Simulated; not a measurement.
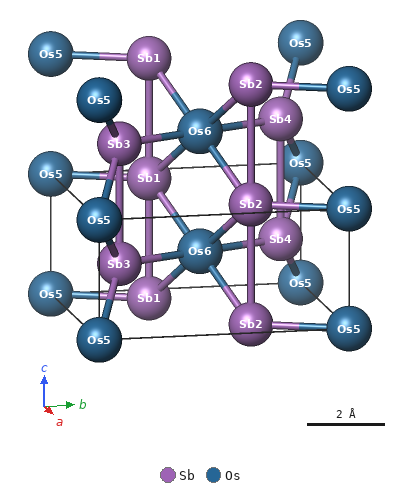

Figure 1. The structure (ball-and-stick view of the cell of the calculation, repeated 1 × 1 × 2, seen slightly off an axis; atoms are numbered from 1 in the order of the input). An atom can appear more than once, as a periodic image. Near neighbours in the periodic cell (some may lie outside the picture): Sb has 3 Os at 2.61 to 2.64 Å and 3 Sb at 2.86 to 3.19 Å; Os has 6 Sb at 2.61 to 2.64 Å.

**Band-structure calculation, with input and output: Sb₂Os**

- system: Sb₂Os (6 atoms in the cell)
- method: DFT LDA, scalar-relativistic, plane waves, PAW, no spin polarisation

The structure derives from an entry of the Crystallography Open Database. Figures and captions count atoms from 1; the log counts them from 0 in places.

Output
```
scf.n_extra_bands = 15 over 46 filled bands (N_el = 92.0): the run solves 61 bands
Engine: dft, aarch64-unknown-linux-gnu
Pseudopotentials: kind: paw
Pseudopotential: Sb, paw, valence charge 15, recommended cutoff 420 eV (normal), Sb.paw
Pseudopotential: Os, paw, valence charge 16, recommended cutoff 420 eV (normal), Os.paw
Functional definition: SPW92
  exchange = slater_x
  correlation = pw_c
Crystal: 6 atoms, lattice volume = 125.428 Å³
Basis set: ecut = 420 eV, 2455 PW (Γ)
Bands: 61, of which v1, the nominal top of the filled ones, is band 46 counted from 1 (45 counted from 0)
Symmetry: 8 space group operations
Space group: Pnnm (ITA 58), of the structure as read, at distance tolerance 5.0e-5 Å
k-points: 112 of 432
Non-local potential: Sb, projectors of the file, l = 0: 2, l = 1: 2, l = 2: 2, l = 3: 2
Non-local potential: Os, projectors of the file, l = 0: 3, l = 1: 2, l = 2: 2, l = 3: 1
PAW form: soft (Blöchl's): semilocal exchange-correlation on the pseudo side does not see the compensation charge
PAW frozen core: Sb, regenerated for the run's functional, and the local potential with it (the file was generated under x = pbe(κ = 0.804, μ = 0.2195149727645171), c = pbe(β = 0.06672455060314922))
PAW frozen core: Os, regenerated for the run's functional, and the local potential with it (the file was generated under x = pbe(κ = 0.804, μ = 0.2195149727645171), c = pbe(β = 0.06672455060314922))
PAW one-centre angular grid: Sb, 590 points (default); XC on 64 Gauss nodes
PAW one-centre angular grid: Os, 590 points (default); XC on 64 Gauss nodes
Initial density: superposition of atomic densities (neutral atoms: chi_scale 0, normalization atom), corrected by the library's trained network
Initial wavefunctions: pseudopotential atomic-orbital guess
Functional: x = slater, c = lda
SCF iter   1: F=—  HF=-47580.410617 eV  |F-HF|=—  |Δ(HF+E_count)|=         —  Δρ=7.80e-3  dr2=2.97e-2  ethr=1.77e-3  ⟨swp⟩=6.1  Hψ=27088  notcnv=0  defer=306
preconditioner: auto → Resta (q_TF=auto, 2.591 Å⁻¹)  ε∞=2.7  [insulator: Δε(μ)=0.310 eV  Ē_g=22.397 eV  σ=0.020 eV  W_gap=1.00  n_scr=38 (ndim 8)  ℏωp=28.9 eV  f_vac=0.000  D(μ)=0.00/eV (n_scr^D=0)  ε∞_Penn≈2.7]
SCF iter   2: F=—  HF=-47580.401970 eV  |F-HF|=—  |Δ(HF+E_count)|=   8.65e-3  Δρ=3.63e-3  dr2=6.77e-3  ethr=3.23e-5  ⟨swp⟩=3.0  Hψ=12953  notcnv=0  defer=904
SCF iter   3: F=—  HF=-47580.399680 eV  |F-HF|=—  |Δ(HF+E_count)|=   2.29e-3  Δρ=4.32e-4  dr2=1.92e-4  ethr=7.36e-6  ⟨swp⟩=2.0  Hψ=10088  notcnv=0  defer=904
SCF iter   4: F=—  HF=-47580.399626 eV  |F-HF|=—  |Δ(HF+E_count)|=   5.46e-5  Δρ=3.98e-5  dr2=1.12e-6  ethr=2.09e-7  ⟨swp⟩=2.0  Hψ=7819  notcnv=0  defer=904
SCF iter   5: F=—  HF=-47580.399621 eV  |F-HF|=—  |Δ(HF+E_count)|=   4.53e-6  Δρ=9.89e-6  dr2=1.59e-7  ethr=1.22e-9  ⟨swp⟩=2.1  Hψ=8063  notcnv=0  defer=904
SCF iter   6: F=-47580.399621 eV  HF=-47580.399621 eV  |F-HF|=9.02e-10  |Δ(HF+E_count)|=   4.63e-8  Δρ=1.79e-6  dr2=2.73e-9  ethr=1.09e-10  ⟨swp⟩=15.7  Hψ=49490  notcnv=0
SCF 1 converged in 6 iterations: F = -47580.399621 eV  dr2 = 2.73e-9
  greatest PAW one-centre occupation: 1.000 electrons in one spin orbital (limit 2), on the Os atom at site 5 (counted from 0), in its partial waves of l = 0
```

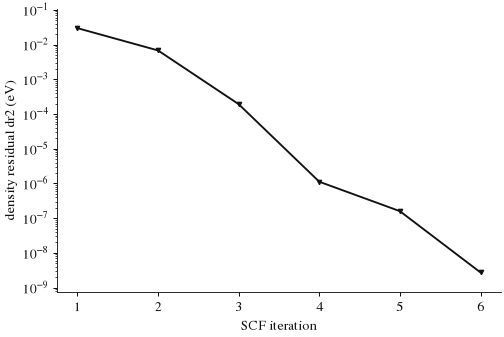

Figure 2. Convergence of the self-consistent field: density residual dr2 against the SCF iteration. The residual falls at every step.

```
NSCF: frozen V_eff on 172 k-points
NSCF: frozen V_eff on 250 k-points
SCF converged after 6 iterations
Free energy (F): -47580.399621 eV
Harris-Foulkes:  -47580.399621 eV  (|F-HF|=9.02e-10)
Internal energy: -47580.399621 eV  (E = F + TS)
E sigma→0 (E₀):  -47580.399621 eV
Fermi energy:    15.202175 eV
--- Per-component energies (eV) ---
  E_band       = -792.770123
  E_kinetic    = 1975.539801
  E_local      = -7973.158319  (includes V_loc(G=0)·N_el)
  E_nonlocal   = 1483.404615
  E_hartree    = 3557.695948
  E_xc         = -1087.146320
  E_vxc        = -964.561936  (∫ρ·V_xc dr)
  E_paw        = -35211.629565  (= ΣΔE_a)
  E_vpaw       = -2429.388628  (= ΣTr[D̂ρ^β])
  E_aug_tail   = -0.000152  (compensation charges beyond the density's cutoff)
  E_ewald      = -10328.066390
  E_core_change = 2.960762  (= ΣΔE_core)
  E_smearing   = -0.000000  (= −TS)
  E_closure    = -0.000000  (closes the sum)
  Σ components = -47580.399621   (vs F -47580.399621, Δ=0.00e0)
--- Forces (eV/Å), atoms counted from 1 ---
  atom   1  Sb     0.00093807     0.00119780     0.00000000
  atom   2  Sb    -0.00093807    -0.00119780     0.00000000
  atom   3  Sb     0.00093807    -0.00119780     0.00000000
  atom   4  Sb    -0.00093807     0.00119780     0.00000000
  atom   5  Os     0.00000000     0.00000000     0.00000000
  atom   6  Os     0.00000000     0.00000000     0.00000000
  max |Σ_I F_I| component: 6.31e-30 eV/Å
--- Stress (GPa, compression-positive) ---
        0.003300       0.000000       0.000000
        0.000000       0.006891       0.000000
        0.000000       0.000000      -0.004768
  P = ⅓ Tr σ = 0.0018 GPa (0.018 kbar)
--- Band table (eV; the first three rows and the last of 112) ---
  k-point 0: bands = ["-70.3450", "-70.3449", "-29.8610", "-29.8605", "-29.8476", "-29.8468", "-29.6259", "-29.6250", "-13.6971", "-13.6897", "-13.6108", "-13.6091", "-13.5860", "-13.5693", "-13.5494", "-13.5381", "-13.5302", "-13.5254", "-13.5065", "-13.5036", "-13.4978", "-13.4961", "-13.4887", "-13.4858", "-13.4615", "-13.4407", "-13.4213", "-13.4074", "2.1854", "4.4338", "5.4538", "5.8798", "8.4151", "9.4247", "10.5774", "11.5404", "11.7095", "12.1729", "12.3839", "13.1007", "13.2669", "13.3172", "13.8500", "14.5577", "14.5950", "14.5972", "17.2239", "17.5320", "18.4750", "18.9717", "19.5050", "20.4500", "20.4829", "22.0602", "22.3668", "22.7514", "23.5623", "24.0477", "24.4377", "24.6315", "25.0011"]
  k-point 1: bands = ["-70.3448", "-70.3446", "-29.8603", "-29.8598", "-29.8547", "-29.8540", "-29.6252", "-29.6244", "-13.6900", "-13.6828", "-13.6019", "-13.6003", "-13.5892", "-13.5730", "-13.5506", "-13.5354", "-13.5327", "-13.5231", "-13.5067", "-13.5048", "-13.5009", "-13.4974", "-13.4924", "-13.4873", "-13.4606", "-13.4404", "-13.4208", "-13.4077", "2.2938", "4.5285", "5.5252", "5.9379", "8.5576", "9.5120", "10.7031", "11.4231", "11.7801", "12.0480", "12.3532", "13.1206", "13.3821", "13.3978", "13.8327", "14.3891", "14.4843", "14.5638", "16.5357", "17.5819", "18.5002", "18.6492", "19.1643", "20.5063", "20.7024", "21.0234", "21.2114", "23.2649", "23.6582", "24.5850", "24.7734", "25.1290", "25.2959"]
  k-point 2: bands = ["-70.3441", "-70.3441", "-29.8743", "-29.8737", "-29.8584", "-29.8579", "-29.6235", "-29.6227", "-13.6715", "-13.6650", "-13.5976", "-13.5829", "-13.5778", "-13.5766", "-13.5537", "-13.5389", "-13.5272", "-13.5162", "-13.5117", "-13.5091", "-13.5042", "-13.5022", "-13.5021", "-13.4901", "-13.4581", "-13.4397", "-13.4196", "-13.4086", "2.6158", "4.8043", "5.7336", "6.1058", "8.9725", "9.7657", "11.0341", "11.1406", "11.7926", "12.0035", "12.0984", "13.1144", "13.5328", "13.5666", "13.7574", "14.0230", "14.2175", "14.4110", "15.6287", "17.2375", "17.5469", "18.3420", "19.3486", "19.9186", "19.9490", "20.3392", "21.3004", "22.0714", "23.5675", "24.5089", "24.8707", "24.9759", "25.1953"]
  k-point 111: bands = ["-70.3416", "-70.3416", "-29.9536", "-29.9536", "-29.8504", "-29.8504", "-29.6161", "-29.6161", "-13.6220", "-13.6220", "-13.6074", "-13.6074", "-13.5807", "-13.5807", "-13.5368", "-13.5368", "-13.5302", "-13.5302", "-13.4976", "-13.4976", "-13.4819", "-13.4819", "-13.4677", "-13.4677", "-13.4406", "-13.4406", "-13.4174", "-13.4174", "5.6213", "5.6213", "7.1276", "7.1276", "9.4907", "9.4907", "9.5327", "9.5327", "11.8138", "11.8138", "11.9641", "11.9641", "13.3059", "13.3059", "13.4152", "13.4152", "15.0482", "15.0482", "16.1495", "16.1495", "17.4431", "17.4431", "18.6371", "18.6371", "19.9208", "19.9208", "20.0327", "20.0327", "20.8404", "20.8404", "22.2583", "22.2583", "23.1367"]
--- Löwdin populations: 6 sites ---
  site symbol       q [e]
     0     Sb     14.8815
     1     Sb     14.8815
     2     Sb     14.8815
     3     Sb     14.8815
     4     Os     16.0060
     5     Os     16.0060
  spilling = 0.005019 (of n_electrons = 92.000000)
--- Bader charges: 6 sites ---
  site symbol  charge [e]  shift [e]
     0     Sb      0.3016     0.0011
     1     Sb      0.3015     0.0011
     2     Sb      0.3016     0.0011
     3     Sb      0.3015     0.0011
     4     Os     -0.6031     0.0023
     5     Os     -0.6031     0.0023
  estimated error of the sums over rays = 4.6e-4 e
```

File populations.tsv
```
# site	symbol	l	j	q
# orbitals = lowdin
# n_electrons = 92.000000
# spilling = 0.005019
0	Sb	0_5S	-	1.643349
0	Sb	1_5P	-	3.242715
0	Sb	2_4D	-	9.995473
1	Sb	0_5S	-	1.643349
1	Sb	1_5P	-	3.242715
1	Sb	2_4D	-	9.995473
2	Sb	0_5S	-	1.643349
2	Sb	1_5P	-	3.242715
2	Sb	2_4D	-	9.995473
3	Sb	0_5S	-	1.643349
3	Sb	1_5P	-	3.242715
3	Sb	2_4D	-	9.995473
4	Os	0_5S	-	1.979799
4	Os	0_6S	-	0.662384
4	Os	1_5P	-	5.991172
4	Os	2_5D	-	7.372682
5	Os	0_5S	-	1.979799
5	Os	0_6S	-	0.662384
5	Os	1_5P	-	5.991172
5	Os	2_5D	-	7.372682
```

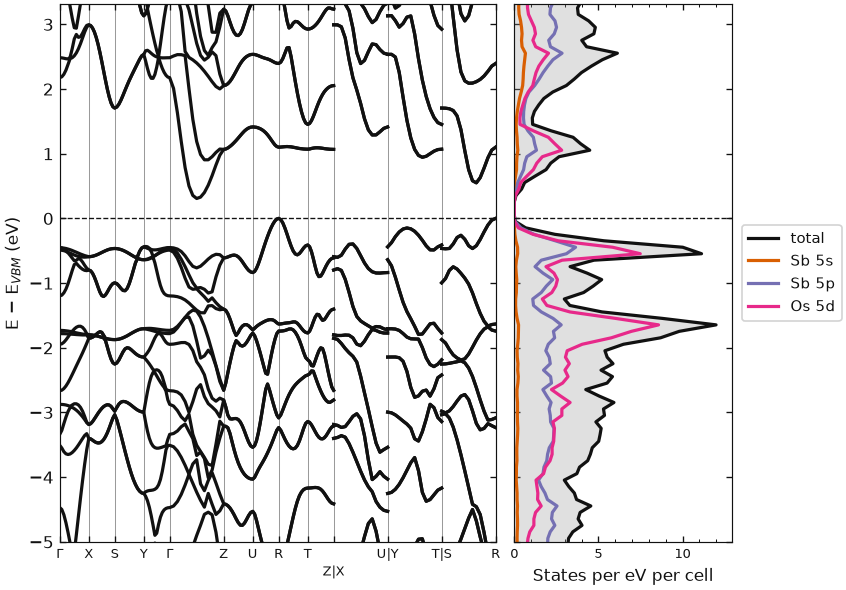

Figure 3. Band structure along Γ–X–S–Y–Γ–Z–U–R–T–Z|X–U|Y–T|S–R and density of states (projected on Löwdin-orthogonalised atomic shells), with energies from the valence-band top. There is a gap of 0.31 eV on this path, indirect, from R to between Γ and Z.

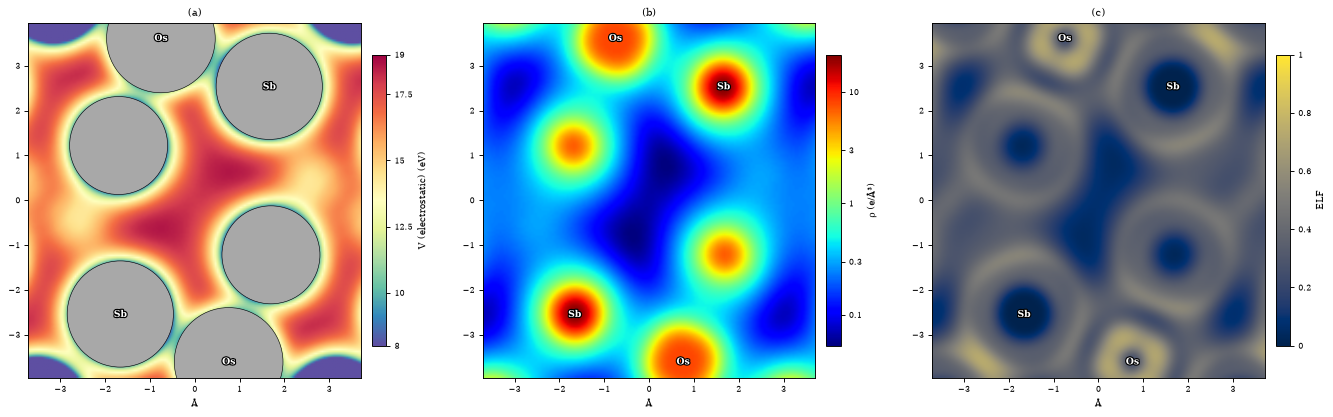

Figure 4. (a) electrostatic potential (local pseudopotential plus Hartree) felt by an electron; (b) valence electron density; (c) electron localisation function on the (111) plane of the conventional cell. Grey discs, where drawn, cover atomic cores. The section cuts through Sb and Os sites. Away from the nuclei the density in this plane falls to 0.05 e/Å³ at its lowest. The strong features right at Os lie inside the PAW spheres (semicore, d or f shells) and say nothing about bonding. Outside the cores the potential energy rises away from the atoms and is highest about 2.1 Å from the nearest atoms; outside the discs it spans about 10 eV, and its zero is arbitrary. In a PAW calculation such maps are meaningful between the atoms, not at the nuclei.

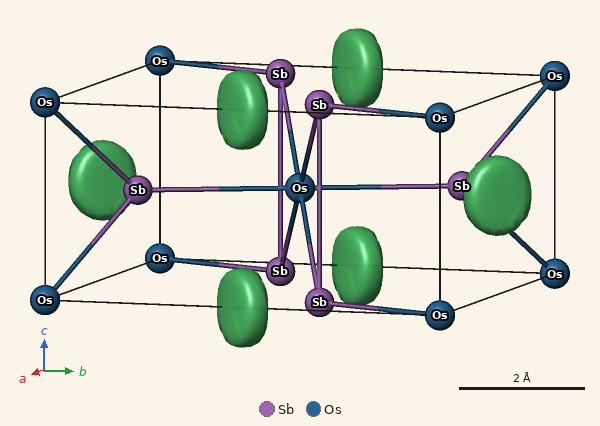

Figure 5. Isosurface of the ELF at 0.6 (green), seen slightly off an axis. Only the valence region is drawn (cores and ρ < 0.01 e/Å³ removed). Sticks mark near contacts. The outline is the cell set on symmetry axes. The ELF exceeds this value in two regions between bonded Sb–Sb atoms (shared pairs), counted in one cell of 6 atoms. Along the contacts the grid gives the following. Sb–Os (2.61 Å): the ELF is about 0.45 at the midpoint. Sb–Sb (2.86 Å): the ELF peaks at about 0.75 between the atoms, which marks a shared electron pair.

The run was set up as follows.

Input file
```yaml
crystal:
  lattice:
    - [5.9180101968, 0.0, 0.0]
    - [0.0, 6.6489380236, 0.0]
    - [0.0, 0.0, 3.1876213015]
  atoms:
    - { symbol: Sb, position: [0.1811254042, 0.3577749131, 0.0] }
    - { symbol: Sb, position: [0.8188745958, 0.6422250869, 0.0] }
    - { symbol: Sb, position: [0.6811254042, 0.1422250869, 0.5] }
    - { symbol: Sb, position: [0.3188745958, 0.8577749131, 0.5] }
    - { symbol: Os, position: [0.0, 0.0, 0.0] }
    - { symbol: Os, position: [0.5, 0.5, 0.5] }
basis:
  ecutwfc: 420
kpoints:
  mp_grid: { grid: [6, 6, 12] }
  band_path:
    path:
      - [[0.0, 0.0, 0.0], [0.5, 0.0, 0.0], [0.5, 0.5, 0.0], [0.0, 0.5, 0.0], [0.0, 0.0, 0.0], [0.0, 0.0, 0.5], [0.5, 0.0, 0.5], [0.5, 0.5, 0.5], [0.0, 0.5, 0.5], [0.0, 0.0, 0.5]]
      - [[0.5, 0.0, 0.0], [0.5, 0.0, 0.5]]
      - [[0.0, 0.5, 0.0], [0.0, 0.5, 0.5]]
      - [[0.5, 0.5, 0.0], [0.5, 0.5, 0.5]]
    npoints: 14
hamiltonian:
  xc: lda
scf:
  occupations: { method: gaussian, width: 0.02 }
  n_extra_bands: 15
output:
  forces: true
  stress: true
  eigenvalues: true
  populations: true
  dos: { projected: true, de: 0.02, nscf_kmesh: { grid: [9, 9, 18] } }
  bader: true
  write_density: true
  write_potential: true
  elf: true
  volumetric_format: npy
```

Launch command:
```bash
dft run input.yaml --threads 1 --pin off --max-ram 2560MiB --backend cpu --events-out ev --progress --plain --runs-dir out
```

Summary

```csv
quantity,value
outcome,converged
space group (tolerance 0.01 Å),Pnnm (58)
electrons treated,92
free energy,−47580.3996 eV
Fermi energy,15.202 eV
gap on the k-point mesh,0.31 eV
gap on the band path,0.31 eV
pressure,0.00 GPa
largest force (length of the vector),0.002 eV/Å
hardware,"1 thread of Arm Neoverse V2, 24 GiB of memory available, shared host"
wall time,3.6 min
peak memory,1.2 GiB
```

Spin–orbit coupling is left out, which matters for Os.
